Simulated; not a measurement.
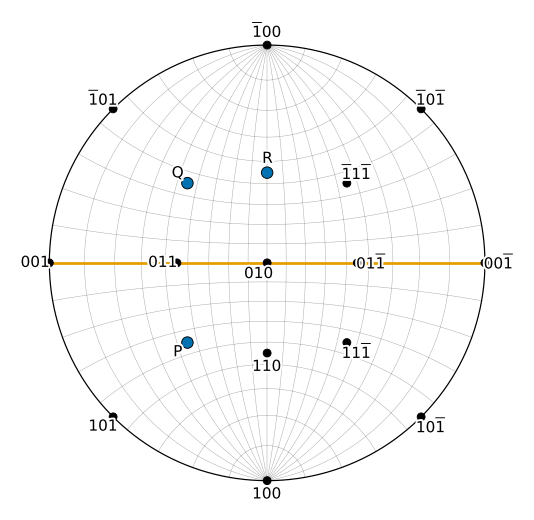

For TiO, the end point of a relaxation with the program, DFT PBEsol, scalar-relativistic, plane waves, PAW; the starting structure was generated, so it need not be a known form of this composition: stereographic projection of plane normals (upper hemisphere) centred on (0 1 0). Symmetry computed with spglib at a tolerance of 0.002 Å; standard conventional cell.

a = 4.224 Å, b = 4.224 Å, c = 4.224 Å, α = 90.00°, β = 90.00°, γ = 90.00°.

Index the poles marked P, Q, R.

P is (1 1 1), 54.7° from the centre; Q is (−1 1 1), 54.7° from the centre; R is (−1 1 0), 45.0° from the centre.

Which zone does the coloured great circle trace?

The zone [1 0 0]: its poles satisfy h = 0.

What is the angle between the normals of (1 1 0) and (1 1 1), and what are their d_hkl = 1/|g|?

35.3°; d = 2.987 Å and 2.439 Å.

Timing: the PBEsol cell relaxation behind this (2 atoms in its input) took 21 s of wall time on one thread (processor not recorded). The program was a development build.
